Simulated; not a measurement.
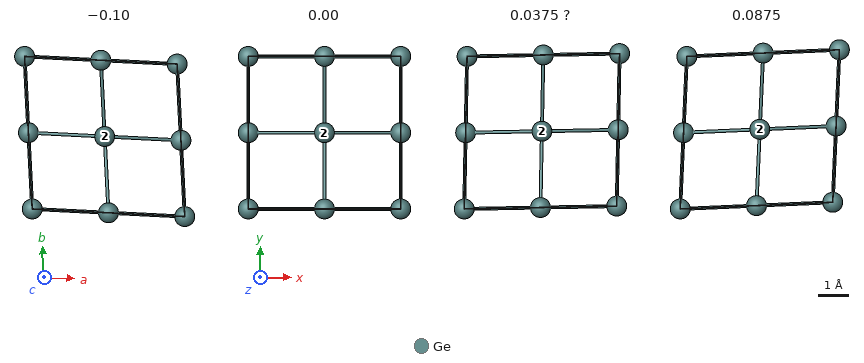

A scan of a crystal of Ge (I4_1/amd): the cell is strained in shear in the xy plane, with the atoms kept at their fractional coordinates. x, y and z are the Cartesian axes of the input. The picture is a ball-and-stick view of the conventional cell (2 times the calculation's cell), seen along the c axis. Lengths and directions refer to the drawn axes.

These are results of an electronic-structure code, DFT PBEsol, scalar-relativistic, plane waves, PAW, not measurements. Set-up: plane-wave cutoff 420 eV; k-point mesh 20 × 20 × 20; occupations gaussian; smearing width 0.15 eV; no spin polarisation. Energies (free energies at the smearing named) are counted from the cell as listed in its source, which wasn't relaxed.

```tsv
engineering shear strain	energy change (meV/atom)
−0.1000	27.5
−0.0500	7.5
0.0000	0.0
0.0250	1.9
0.0375	?
0.0625	11.4
0.0750	16.1
0.0875	21.5
```

Fill in the missing row.

Answer. A straight line between the two neighbours gives 5.1 meV/atom. A cubic through the four nearest rows (0.0000, 0.0250, 0.0625, 0.0750) gives, with Lagrange weights, (−0.1000)(0.0) + (0.7500)(1.9) + (0.6000)(11.4) + (−0.2500)(16.1) = 4.2 meV/atom. The calculation gives 4.2 meV/atom, so the cubic is right to the digits shown and the straight line 0.9 meV/atom too high, as the curve bends upwards here.

The whole profile:

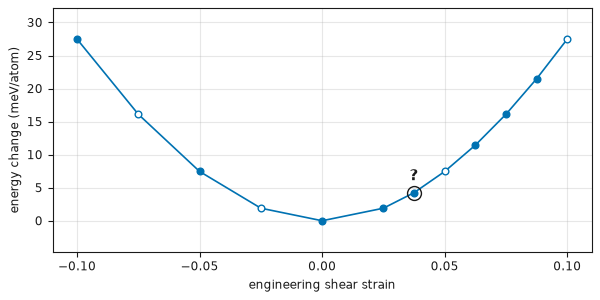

Timing: 8 of the runs behind this (PBEsol single point; inputs of 2 atoms) took 20 to 92 s of wall time each (median 76 s), on one thread of Arm Neoverse V1 or Intel Xeon at 2.5 GHz (Skylake/Cascade Lake). Launch command: `dft run input.yaml --threads 1 --pin off --max-ram 2560MiB --backend cpu --events-out ev --progress --plain --runs-dir out`. The hosts were shared, so the times are rough. The program was a development build.
